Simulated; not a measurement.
# MnO2 (R-3m): equation of state

Aim: energy against volume of MnO2 in PBE, for its equilibrium volume and stiffness.

All numbers are computed with an electronic-structure code; they aren't measurements. Logs are shortened: lines on timing, memory, paths and dates and some standing lists are left out, and cuts for length are marked.

## Step 1: Starting point

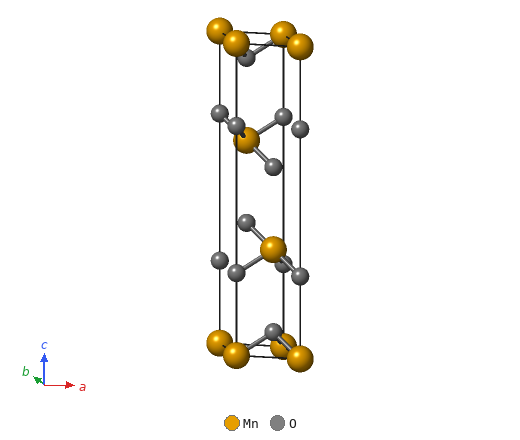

The structure, seen slightly off an axis (manganese amber, oxygen grey).

Measurements of this composition are mostly on another form, of space group No. 136.

## Step 2: Single point, PBE, collinear spin, ferromagnetic start, 10.15 Å³/atom (volume scaled by 0.94)

File input.yaml:

```yaml
crystal:
  lattice:
    - [1.3992749259, 0.8078717551, 4.490355647]
    - [-1.3992749259, 0.8078717551, 4.490355647]
    - [0.0, -1.6157435103, 4.490355647]
  atoms:
    - { symbol: Mn, position: [0.0, 0.0, 0.0], spin: 4.0 }
    - { symbol: O, position: [0.73563551, 0.73563551, 0.73563551] }
    - { symbol: O, position: [0.26436449, 0.26436449, 0.26436449] }
hamiltonian:
  xc: pbe
  pseudopotentials: { kind: paw }
magnetization:
  spin_polarized: true
kpoints:
  mp_grid: { grid: [11, 11, 11] }
scf:
  occupations: { method: fermi_dirac, width: 0.05 }
output:
  forces: true
  stress: true
  eigenvalues: true
```

Potentials or basis: built-in PAW.

On the command line:

```sh
> dft run input.yaml --threads 2 --pin off --max-ram 5120MiB --backend cpu --events-out ev --progress --plain --runs-dir out
```

Output:

```text
Warning: RAYON_NUM_THREADS=2 ignored (pool sized by the plan → 2); use --threads N
basis.fft_grid_basis auto: the FFT boxes are laid along the combinations [[1, 0, -1], [0, 1, -1], [0, 0, 1]] of the cell's own vectors, 2.799, 2.799 and 4.772 Å long. The dense box has 20×20×32 points. Along the cell's own vectors, as sized, it would have 32×32×32, 2.56 times as many. Of the 12 symmetry operations that the crystal satisfies within crystal.symmetry.tolerance (time reversal apart; of a slab, those that keep its plane) the dense box along the cell's own vectors carries 12, and the one as laid loses 8 of those. basis.fft_grid_basis: typed keeps the cell's own vectors: state it where this run's energies or levels are differenced outside the engine with another run's, or held beside a run that keeps those vectors.
Engine: dft, x86_64-unknown-linux-gnu
Pseudopotentials: kind: paw
Pseudopotential: Mn, paw, valence charge 15, recommended cutoff 420 eV (normal), Mn.paw
Pseudopotential: O, paw, valence charge 6, recommended cutoff 420 eV (normal), O.paw
Functional definition: PBE
  parameter kappa = 0.804
  parameter beta = 0.06672455060314922
  exchange = pbe_x(kappa = kappa, mu = beta*pi^2/3)
  correlation = pbe_c(beta = beta)
Crystal: 3 atoms, lattice volume = 30.456 Å³
Basis set: ecut = 420 eV, 603 PW (Γ), FFT grids on a1−a3, a2−a3, a3, exchange–correlation on 40×40×64 points (8 copies of the dense FFT grid, shifted against one another)
Bands: 20, of which v1, the nominal top of the filled ones, is band 14 counted from 1 (13 counted from 0)
Symmetry: 12 space group operations
Space group: R-3m (ITA 166), of the structure as read, at distance tolerance 3.1e-5 Å
Magnetic group: BNS 166.97 (UNI 1327), of the structure as read, at distance tolerance 3.1e-5 Å
k-points: 146 of 1331
Non-local potential: Mn, projectors of the file, l = 0: 3, l = 1: 2, l = 2: 3, l = 3: 1
Non-local potential: O, projectors of the file, l = 0: 2, l = 1: 2, l = 2: 1
PAW form: soft (Blöchl's): semilocal exchange-correlation on the pseudo side does not see the compensation charge
PAW one-centre angular grid: Mn, 590 points (default); XC on 64 Gauss nodes
PAW one-centre angular grid: O, 110 points (default); XC on 64 Gauss nodes
Initial density: superposition of atomic densities (chi_scale 0.1, normalization cell, long waves kept (reshape's long-wave potential 0.10 eV rms))
Starting moments: Σ|m| = 4 μB on 1 of 3 sites
Initial wavefunctions: pseudopotential atomic-orbital guess
Functional: x = pbe(κ = 0.804, μ = 0.2195149727645171), c = pbe(β = 0.06672455060314922)
SCF iter   1: F=—  HF=-5033.362407 eV  |F-HF|=—  |Δ(HF+E_count)|=         —  Δρ=7.37e-2 (↑4.76e-2 ↓7.37e-2)  dr2=2.35e0  dr2_m=6.19e-1  M=3.000 μB ∫|m|=3.113 μB  β_m=0.30  ethr=3.10e-3  ⟨swp⟩=5.7  Hψ=25657  notcnv=0
Mixer restart at iter 1: flushing history
preconditioner: auto → none  [insulator: Δε(μ)=0.505 eV  Ē_g=14.401 eV  σ=0.050 eV  W_gap=0.99  n_scr=8 (ndim 8)  ℏωp=29.3 eV  f_vac=0.054  D(μ)=0.01/eV (n_scr^D=0)  ε∞_Penn≈5.1]
SCF iter   2: F=—  HF=-5033.542621 eV  |F-HF|=—  |Δ(HF+E_count)|=   1.80e-1  Δρ=5.33e-2 (↑5.33e-2 ↓3.49e-2)  dr2=3.41e-1  dr2_m=4.29e-1  M=3.000 μB ∫|m|=3.070 μB  β_m=0.38  ethr=3.10e-3  ⟨swp⟩=3.7  Hψ=13545  notcnv=0  defer=336
SCF iter   3: F=—  HF=-5033.320044 eV  |F-HF|=—  |Δ(HF+E_count)|=   2.23e-1  Δρ=3.23e-2 (↑2.50e-2 ↓3.23e-2)  dr2=1.96e-1  dr2_m=1.69e-1  M=3.000 μB ∫|m|=3.051 μB  β_m=0.52  ethr=1.26e-3  ⟨swp⟩=3.3  Hψ=11105  notcnv=0  defer=343
SCF iter   4: F=—  HF=-5033.517256 eV  |F-HF|=—  |Δ(HF+E_count)|=   1.97e-1  Δρ=8.56e-3 (↑8.56e-3 ↓6.63e-3)  dr2=2.30e-3  dr2_m=1.54e-2  M=3.000 μB ∫|m|=3.027 μB  β_m=0.57  ethr=7.25e-4  ⟨swp⟩=3.3  Hψ=12265  notcnv=0  defer=345
SCF iter   5: F=—  HF=-5033.530498 eV  |F-HF|=—  |Δ(HF+E_count)|=   1.32e-2  Δρ=2.74e-3 (↑2.66e-3 ↓2.74e-3)  dr2=3.50e-4  dr2_m=1.80e-3  M=3.000 μB ∫|m|=3.023 μB  β_m=0.79  ethr=8.53e-6  ⟨swp⟩=2.0  Hψ=13344  notcnv=0  defer=357
SCF iter   6: F=—  HF=-5033.530897 eV  |F-HF|=—  |Δ(HF+E_count)|=   3.99e-4  Δρ=7.44e-4 (↑7.44e-4 ↓4.72e-4)  dr2=2.60e-4  dr2_m=2.05e-5  M=3.000 μB ∫|m|=3.022 μB  β_m=0.71  ethr=1.29e-6  ⟨swp⟩=2.4  Hψ=10297  notcnv=0  defer=357
SCF iter   7: F=—  HF=-5033.530854 eV  |F-HF|=—  |Δ(HF+E_count)|=   4.25e-5  Δρ=1.95e-4 (↑1.32e-4 ↓1.95e-4)  dr2=2.77e-5  dr2_m=1.09e-6  M=3.000 μB ∫|m|=3.022 μB  β_m=0.78  ethr=9.62e-7  ⟨swp⟩=2.4  Hψ=8631  notcnv=0  defer=357
SCF iter   8: F=—  HF=-5033.530824 eV  |F-HF|=—  |Δ(HF+E_count)|=   3.03e-5  Δρ=3.98e-5 (↑3.98e-5 ↓2.82e-5)  dr2=5.62e-8  dr2_m=3.06e-7  M=3.000 μB ∫|m|=3.022 μB  β_m=0.89  ethr=1.03e-7  ⟨swp⟩=2.4  Hψ=9294  notcnv=0  defer=357
SCF iter   9: F=—  HF=-5033.530824 eV  |F-HF|=—  |Δ(HF+E_count)|=   1.61e-7  Δρ=6.28e-6 (↑4.37e-6 ↓6.28e-6)  dr2=2.99e-8  dr2_m=8.83e-10  M=3.000 μB ∫|m|=3.022 μB  β_m=0.94  ethr=2.08e-10  ⟨swp⟩=3.0  Hψ=10873  notcnv=0  defer=357
SCF iter  10: F=-5033.530824 eV  HF=-5033.530824 eV  |F-HF|=5.19e-10  |Δ(HF+E_count)|=   1.69e-9  Δρ=7.66e-7 (↑7.66e-7 ↓7.45e-7)  dr2=5.53e-10  dr2_m=7.51e-12  M=3.000 μB ∫|m|=3.022 μB  ethr=1.11e-10  ⟨swp⟩=8.0  Hψ=26034  notcnv=0
SCF 1 converged in 10 iterations: F = -5033.530824 eV  dr2 = 5.53e-10
SCF converged after 10 iterations
Magnetization: 2.9999 μB (15.0000 up, 12.0000 down)
Absolute magnetization: 3.0229 μB (∫|ρ↑−ρ↓|, with the PAW one-centre terms)
Spin contamination: 0.0250 ħ² per cell (⟨S²⟩ above its minimum at these occupations)
Per-site moments (μB) at R_I (Å): [(2.4178103649920932, 0.7688256395431824), (0.07833286094470661, 0.7688256395431827), (0.07833286094470655, 0.7688256395431824)]
Free energy (F): -5033.530824 eV
Harris-Foulkes:  -5033.530824 eV  (|F-HF|=5.19e-10)
Internal energy: -5033.530795 eV  (E = F + TS)
E sigma→0 (E₀):  -5033.530809 eV
Entropy (-TS):   -0.000029 eV (-0.010 meV/atom)
Fermi energy:    9.455716 eV
--- Per-component energies (eV) ---
  E_band       = -337.958460
  E_kinetic    = 653.835852
  E_local      = -3483.232236  (includes V_loc(G=0)·N_el)
  E_nonlocal   = 333.810459
  E_hartree    = 1426.062624
  E_xc         = -261.925017
  E_vxc        = -334.776205  (∫ρ·V_xc dr)
  E_paw        = -1610.899997  (= ΣΔE_a)
  E_vpaw       = -359.725300  (= ΣTr[D̂ρ^β])
  E_aug_tail   = 0.004770  (compensation charges beyond the density's cutoff)
  E_ewald      = -2091.187250
  E_smearing   = -0.000029  (= −TS)
  E_closure    = 0.000000  (closes the sum)
  Σ components = -5033.530824   (vs F -5033.530824, Δ=0.00e0)
--- Forces (eV/Å), atoms counted from 1 ---
  atom   1  Mn     0.00000000     0.00000000    -0.00000000
  atom   2  O      0.00000000    -0.00000000     1.19814067
  atom   3  O     -0.00000000     0.00000000    -1.19814067
  max |Σ_I F_I| component: 2.22e-16 eV/Å
--- Stress (GPa, compression-positive) ---
       22.162390       0.000000      -0.000000
        0.000000      22.162390       0.000000
       -0.000000       0.000000      15.139413
  P = ⅓ Tr σ = 19.8214 GPa (198.214 kbar)
--- Band table (eV; the first three rows and the last of 292) ---
  k-point 0 ↑: bands = ["-72.5965", "-41.2522", "-41.2453", "-41.2453", "-11.1481", "-8.5524", "2.1850", "2.6611", "2.6611", "6.5791", "6.5791", "7.4666", "7.4666", "7.6811", "8.7900", "12.2447", "12.2447", "16.5991", "19.6751", "24.5590"]
  k-point 1 ↑: bands = ["-72.5945", "-41.2624", "-41.2493", "-41.2491", "-11.0275", "-8.5955", "2.3253", "2.6403", "2.7579", "6.0942", "6.2328", "7.4622", "7.7599", "7.8508", "8.8060", "11.9703", "12.1727", "16.9847", "20.1028", "24.5822"]
  k-point 2 ↑: bands = ["-72.5892", "-41.3079", "-41.2593", "-41.2416", "-10.6922", "-8.7102", "2.4971", "2.8458", "3.0162", "5.0862", "5.7304", "7.4022", "8.0798", "8.0824", "8.7754", "11.3955", "12.0262", "17.9819", "21.1259", "24.6418"]
  k-point 145 ↓: bands = ["-69.4563", "-38.2569", "-38.2413", "-38.0759", "-10.6862", "-8.6521", "3.3775", "3.6233", "4.2195", "6.6971", "7.0220", "7.2595", "9.9277", "10.0253", "11.6665", "13.2763", "13.4841", "19.2797", "20.0941", "23.4188"]
```

Run time: 2.2 s. Hardware: 2 threads of AMD EPYC 9B45 (Zen 5), shared host; peak memory 0.43 GiB.

Results:

```yaml
Free_energy: -5033.5308 eV
Pressure: 19.8 GPa
Largest_force: 1.198 eV/Å
Band_gap_on_the_k_mesh: 0.65 eV, indirect (least direct gap 0.70 eV)
Net_moment: 3.00 μB per cell
Absolute_moment: 3.02 μB per cell
Site_moments: Mn +2.42; O +0.08 μB
```

Caveat: odd divisions of the mesh miss points on the zone boundary, where band edges often lie, so the gap on the mesh can be too wide; the pressure holds a Pulay correction of +0.8 GPa for the finite cutoff; a cell with one magnetic atom can't hold antiferromagnetic order, which such compounds often take.

## Step 3: Single point, PBE, collinear spin, ferromagnetic start, 10.37 Å³/atom (volume scaled by 0.96)

input.yaml: that of step 2 with these lines changed.

```diff
@@ -2,5 +2,5 @@
   lattice:
-    - [1.3992749259, 0.8078717551, 4.490355647]
-    - [-1.3992749259, 0.8078717551, 4.490355647]
-    - [0.0, -1.6157435103, 4.490355647]
+    - [1.4091292993, 0.8135611802, 4.5219789117]
+    - [-1.4091292993, 0.8135611802, 4.5219789117]
+    - [0.0, -1.6271223606, 4.5219789117]
   atoms:
```

Potentials or basis: built-in PAW.

On the command line:

```sh
> dft run input.yaml --threads 2 --pin off --max-ram 5120MiB --backend cpu --events-out ev --progress --plain --runs-dir out
```

Run time: 2.2 s. Hardware: 2 threads of AMD EPYC 9B45 (Zen 5), shared host; peak memory 0.43 GiB.

The run converged. Its results:

| Quantity | Value |
| --- | --- |
| Free energy | -5033.5997 eV |
| Pressure | 14.3 GPa |
| Largest force | 0.843 eV/Å |
| Band gap on the k mesh | 0.73 eV, indirect (least direct gap 0.79 eV) |
| Net moment | 3.00 μB per cell |
| Absolute moment | 3.03 μB per cell |
| Site moments | Mn +2.44; O +0.07 μB |

Caveat: odd divisions of the mesh miss points on the zone boundary, where band edges often lie, so the gap on the mesh can be too wide; the pressure holds a Pulay correction of +0.8 GPa for the finite cutoff; a cell with one magnetic atom can't hold antiferromagnetic order, which such compounds often take.

## Step 4: Single point, PBE, collinear spin, ferromagnetic start, 10.58 Å³/atom (volume scaled by 0.98)

input.yaml: that of step 3 with these lines changed.

```diff
@@ -2,5 +2,5 @@
   lattice:
-    - [1.4091292993, 0.8135611802, 4.5219789117]
-    - [-1.4091292993, 0.8135611802, 4.5219789117]
-    - [0.0, -1.6271223606, 4.5219789117]
+    - [1.4188477395, 0.8191721243, 4.5531659587]
+    - [-1.4188477395, 0.8191721243, 4.5531659587]
+    - [0.0, -1.6383442487, 4.5531659587]
   atoms:
```

On the command line:

```sh
> dft run input.yaml --threads 2 --pin off --max-ram 5120MiB --backend cpu --events-out ev --progress --plain --runs-dir out
```

It took 2.3 s on 2 threads of AMD EPYC 9B45 (Zen 5), shared host; peak memory 0.43 GiB.

The run converged. Its results:

| Quantity | Value |
| --- | --- |
| Free energy | -5033.6474 eV |
| Pressure | 9.4 GPa |
| Largest force | 0.516 eV/Å |
| Band gap on the k mesh | 0.81 eV, indirect (least direct gap 0.87 eV) |
| Net moment | 3.00 μB per cell |
| Absolute moment | 3.03 μB per cell |
| Site moments | Mn +2.47; O +0.06 μB |

Caveat: odd divisions of the mesh miss points on the zone boundary, where band edges often lie, so the gap on the mesh can be too wide; the pressure holds a Pulay correction of +0.8 GPa for the finite cutoff; a cell with one magnetic atom can't hold antiferromagnetic order, which such compounds often take.

## Step 5: Single point, PBE, collinear spin, ferromagnetic start, 10.80 Å³/atom

input.yaml: that of step 4 with these lines changed.

```diff
@@ -2,5 +2,5 @@
   lattice:
-    - [1.4188477395, 0.8191721243, 4.5531659587]
-    - [-1.4188477395, 0.8191721243, 4.5531659587]
-    - [0.0, -1.6383442487, 4.5531659587]
+    - [1.4284348394, 0.824707239, 4.5839315268]
+    - [-1.4284348394, 0.824707239, 4.5839315268]
+    - [0.0, -1.6494144781, 4.5839315268]
   atoms:
```

On the command line:

```sh
> dft run input.yaml --threads 2 --pin off --max-ram 5120MiB --backend cpu --events-out ev --progress --plain --runs-dir out
```

Run time: 2.3 s. Hardware: 2 threads of AMD EPYC 9B45 (Zen 5), shared host; peak memory 0.43 GiB.

Results (log left out):

| Item | Value |
| --- | --- |
| Free energy | -5033.6762 eV |
| Pressure | 4.9 GPa |
| Largest force | 0.215 eV/Å |
| Band gap on the k mesh | 0.88 eV, indirect (least direct gap 0.95 eV) |
| Net moment | 3.00 μB per cell |
| Absolute moment | 3.04 μB per cell |
| Site moments | Mn +2.49; O +0.05 μB |

Caveat: odd divisions of the mesh miss points on the zone boundary, where band edges often lie, so the gap on the mesh can be too wide; the pressure holds a Pulay correction of +0.8 GPa for the finite cutoff; a cell with one magnetic atom can't hold antiferromagnetic order, which such compounds often take.

## Step 6: Single point, PBE, collinear spin, ferromagnetic start, 11.02 Å³/atom (volume scaled by 1.02)

input.yaml: that of step 5 with these lines changed.

```diff
@@ -2,5 +2,5 @@
   lattice:
-    - [1.4284348394, 0.824707239, 4.5839315268]
-    - [-1.4284348394, 0.824707239, 4.5839315268]
-    - [0.0, -1.6494144781, 4.5839315268]
+    - [1.4378949485, 0.8301690355, 4.6142895739]
+    - [-1.4378949485, 0.8301690355, 4.6142895739]
+    - [0.0, -1.6603380711, 4.6142895739]
   atoms:
```

Potentials or basis: built-in PAW.

On the command line:

```sh
> dft run input.yaml --threads 2 --pin off --max-ram 5120MiB --backend cpu --events-out ev --progress --plain --runs-dir out
```

Wall time 2.3 s (2 threads of AMD EPYC 9B45 (Zen 5), shared host); peak memory 0.43 GiB.

It converged, with:

```
Free energy            : -5033.6880 eV
Pressure               : 1.0 GPa
Largest force          : 0.062 eV/Å
Band gap on the k mesh : 0.95 eV, indirect (least direct gap 1.02 eV)
Net moment             : 3.00 μB per cell
Absolute moment        : 3.05 μB per cell
Site moments           : Mn +2.51; O +0.04 μB
```

Caveat: odd divisions of the mesh miss points on the zone boundary, where band edges often lie, so the gap on the mesh can be too wide; the pressure holds a Pulay correction of +0.8 GPa for the finite cutoff; a cell with one magnetic atom can't hold antiferromagnetic order, which such compounds often take.

## Step 7: Single point, PBE, collinear spin, ferromagnetic start, 11.23 Å³/atom (volume scaled by 1.04)

input.yaml: that of step 6 with these lines changed.

```diff
@@ -2,5 +2,5 @@
   lattice:
-    - [1.4378949485, 0.8301690355, 4.6142895739]
-    - [-1.4378949485, 0.8301690355, 4.6142895739]
-    - [0.0, -1.6603380711, 4.6142895739]
+    - [1.4472321903, 0.8355598946, 4.6442533328]
+    - [-1.4472321903, 0.8355598946, 4.6442533328]
+    - [0.0, -1.6711197893, 4.6442533328]
   atoms:
@@ -22 +22,5 @@
   eigenvalues: true
+  write_density: true
+  write_potential: true
+  elf: true
+  volumetric_format: npy
```

On the command line:

```sh
> dft run input.yaml --threads 2 --pin off --max-ram 5120MiB --backend cpu --events-out ev --progress --plain --runs-dir out
```

Run time: 3.3 s. Hardware: 2 threads of AMD EPYC 9B45 (Zen 5), shared host; peak memory 0.44 GiB.

The run converged. Its results:

```yaml
Free_energy: -5033.6847 eV
Pressure: -2.6 GPa
Largest_force: 0.317 eV/Å
Band_gap_on_the_k_mesh: 1.01 eV, indirect (least direct gap 1.09 eV)
Net_moment: 3.00 μB per cell
Absolute_moment: 3.06 μB per cell
Site_moments: Mn +2.54; O +0.03 μB
```

Caveat: odd divisions of the mesh miss points on the zone boundary, where band edges often lie, so the gap on the mesh can be too wide; the pressure holds a Pulay correction of +0.7 GPa for the finite cutoff; a cell with one magnetic atom can't hold antiferromagnetic order, which such compounds often take.

## Step 8: Single point, PBE, collinear spin, ferromagnetic start, 11.45 Å³/atom (volume scaled by 1.06)

input.yaml: that of step 7 with these lines changed.

```diff
@@ -2,5 +2,5 @@
   lattice:
-    - [1.4472321903, 0.8355598946, 4.6442533328]
-    - [-1.4472321903, 0.8355598946, 4.6442533328]
-    - [0.0, -1.6711197893, 4.6442533328]
+    - [1.4564504782, 0.8408820756, 4.6738353618]
+    - [-1.4564504782, 0.8408820756, 4.6738353618]
+    - [0.0, -1.6817641514, 4.6738353618]
   atoms:
```

On the command line:

```sh
> dft run input.yaml --threads 2 --pin off --max-ram 5120MiB --backend cpu --events-out ev --progress --plain --runs-dir out
```

Wall time 3.2 s (2 threads of AMD EPYC 9B45 (Zen 5), shared host); peak memory 0.45 GiB.

The run converged. Its results:

```yaml
Free_energy: -5033.6677 eV
Pressure: -5.8 GPa
Largest_force: 0.552 eV/Å
Band_gap_on_the_k_mesh: 1.07 eV, indirect (least direct gap 1.16 eV)
Net_moment: 3.00 μB per cell
Absolute_moment: 3.07 μB per cell
Site_moments: Mn +2.56; O +0.02 μB
```

Caveat: odd divisions of the mesh miss points on the zone boundary, where band edges often lie, so the gap on the mesh can be too wide; the pressure holds a Pulay correction of +0.7 GPa for the finite cutoff; a cell with one magnetic atom can't hold antiferromagnetic order, which such compounds often take.

## Step 9: Equation of state, PBE, collinear spin, ferromagnetic start

Potentials or basis: built-in PAW.

No new run: the results of the series are fitted here.

What came out:

| Item | Value |
| --- | --- |
| Equilibrium volume | 11.07 Å³/atom |
| Bulk modulus at fixed shape and positions | 187 GPa |
| Pressure derivative of the bulk modulus | 4.7 |

Energy against volume, from the lowest point:
| volume (Å³/atom) | energy (meV/atom) |
| --- | --- |
| 10.152 | 52.40 |
| 10.368 | 29.44 |
| 10.584 | 13.53 |
| 10.800 | 3.94 |
| 11.016 | 0.00 |
| 11.232 | 1.12 |
| 11.448 | 6.76 |

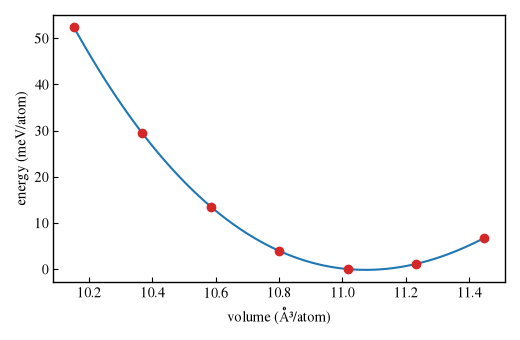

E(V) and its fit.

Caveat: the cell was scaled at fixed shape and fractional positions, which overstates the stiffness of a crystal with free parameters, most of all of layers and chains.
